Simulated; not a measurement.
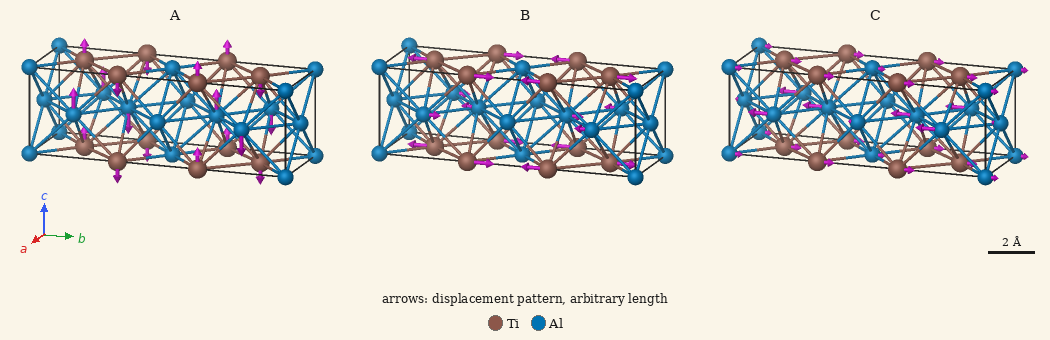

Modes of a crystal of TiAl$_{2}$ relaxed at 6 GPa, space group Cmmm (No. 65), at the zone centre. The purple arrows give the relative displacements of the atoms. A ball-and-stick model of the conventional cell (2 times the calculation's cell), seen slightly off an axis. Lengths and directions refer to the drawn axes.

Level of theory: DFT PBEsol, scalar-relativistic, plane waves, PAW.

The frequencies depend somewhat on the k-mesh and the smearing.

Q: Give the symmetry species and the selection rules of each.

A: A is B₃g, Raman-active by symmetry (249 cm⁻¹). B is A_g, Raman-active by symmetry (261 cm⁻¹). C is B₂u, infrared-active by symmetry (277 cm⁻¹). The crystal has a centre of inversion, so no mode is both. In a metal the free carriers screen the infrared response.

Cost: the PBEsol phonon run behind this took 2.7 min of wall time on 2 threads of Intel Xeon 6975P-C (Granite Rapids), with a peak memory of 1.7 GiB. The host was shared, and the program was a development build.
